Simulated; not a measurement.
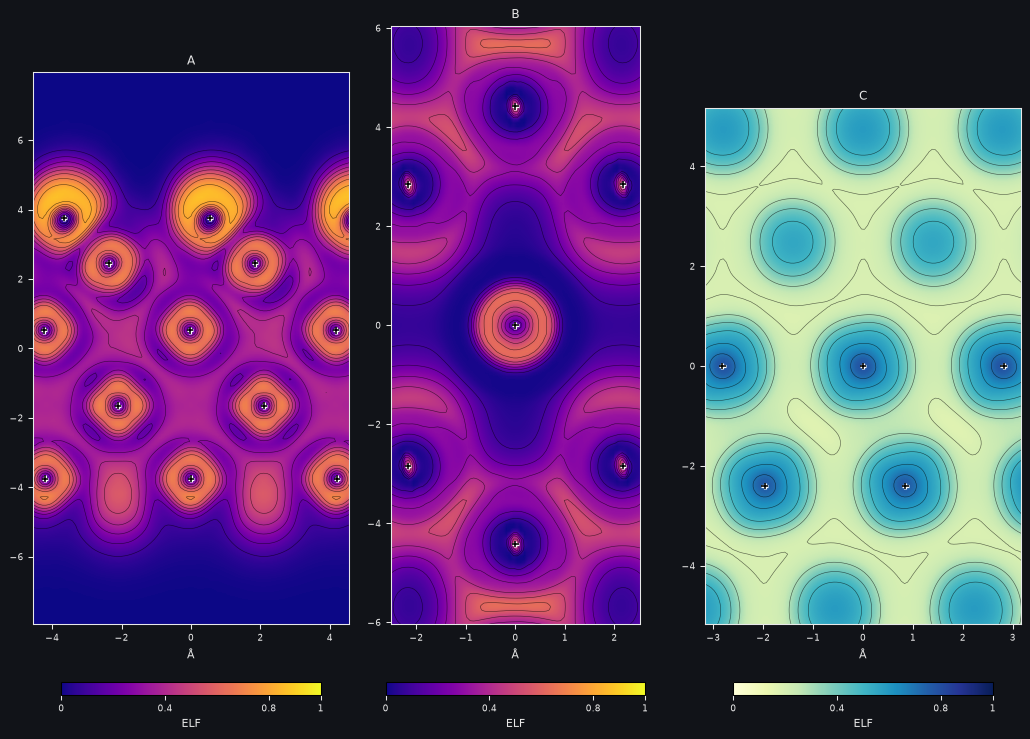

The ELF of 3 systems, each on a plane through atoms (crosses mark nuclei in the plane).

These are results of DFT PBEsol, scalar-relativistic, plane waves, PAW, not measurements.

System 1: NaGa₄, the (100) plane of the conventional cell. Space group I4/mmm; changed on purpose from its base cell (volume × 1.10, shape and atoms relaxed); computed pressure about −4 GPa in this cell; computed without spin polarisation.

```yaml
crystal:
  lattice:
    - [4.34364, 0.00000, 0.00000]
    - [0.00000, 4.34364, 0.00000]
    - [0.00000, 0.00000, 11.38553]
  atoms:
    - { symbol: Na, position: [0.00000, 0.00000, 0.00000] }
    - { symbol: Na, position: [0.50000, 0.50000, 0.50000] }
    - { symbol: Ga, position: [0.00000, 0.00000, 0.38797] }
    - { symbol: Ga, position: [0.50000, 0.50000, 0.88797] }
    - { symbol: Ga, position: [0.00000, 0.00000, 0.61203] }
    - { symbol: Ga, position: [0.50000, 0.50000, 0.11203] }
    - { symbol: Ga, position: [0.00000, 0.50000, 0.25000] }
    - { symbol: Ga, position: [0.50000, 0.00000, 0.75000] }
    - { symbol: Ga, position: [0.50000, 0.00000, 0.25000] }
    - { symbol: Ga, position: [0.00000, 0.50000, 0.75000] }
```

System 2: Au, the (010) plane of the conventional cell. Space group P-1; a cell that goes back to a database of computed crystals (as listed there, or changed since), not necessarily the ambient phase; not relaxed (largest force 1.3 eV/Å); computed pressure about 2 GPa in this cell.

```
Au
1.0
     2.82003    0.00000    0.00000
     1.41002   -2.51700    0.00000
     0.56401   -1.00680   -9.60136
Au
4
Direct
  0.33614 0.47773 0.12500
  0.33614 0.27773 0.62500
  0.66386 0.52227 0.87500
  0.66386 0.72227 0.37500
```

System 3: Al₄Ru₄N (slab), the (100) plane of the calculation cell, a cut from vacuum to vacuum. Computed without spin polarisation.

```
CELL_PARAMETERS angstrom
2.97641 0.00000 0.00000
0.00000 4.20928 0.00000
0.00000 0.00000 25.31391
ATOMIC_POSITIONS crystal
Al 0.00000 0.50000 0.33578
Ru 0.50000 0.00000 0.33578
Al 0.00000 0.00000 0.41893
Ru 0.50000 0.50000 0.41893
Al 0.00002 0.49977 0.49847
Ru 0.49990 0.99363 0.50481
Al 0.00019 0.92218 0.59897
Ru 0.50011 0.43708 0.58092
N 0.50005 0.13019 0.63238
```

Which map belongs to which system?

Panel A is system 3, Al₄Ru₄N: the plane holds Ru and N. Ru–N (1.83 Å): the ELF peaks at about 0.75 in the valence shell of N, 0.6 Å from its nucleus, and drops to about 0.35 between the two atoms. Panel B is system 1, NaGa₄: the plane holds Na and Ga. Ga–Ga (2.68 Å): the ELF reaches about 0.50 near the midpoint. Panel C is system 2, Au: the plane holds Au. Au–Au (2.55 Å): the ELF is about 0.25 at the midpoint; no localised pair shows between them.

Wall times: PBEsol single point (4 atoms), 2.6 min on 2 threads of AMD EPYC 7R43 (Zen 3); PBEsol fixed-volume relaxation (5 atoms), 2.7 min on one thread of AMD EPYC 7R43 (Zen 3); PBEsol relaxation (9 atoms), 7.2 min on 2 threads of Intel Xeon Platinum 8259CL (Skylake/Cascade Lake). Launch command of the longest: `dft run input.yaml --threads 2 --pin off --max-ram 5120MiB --backend cpu --events-out ev --progress --plain --runs-dir out`. This isn't a like-for-like benchmark. The hosts were shared with other jobs. The program was a development build.
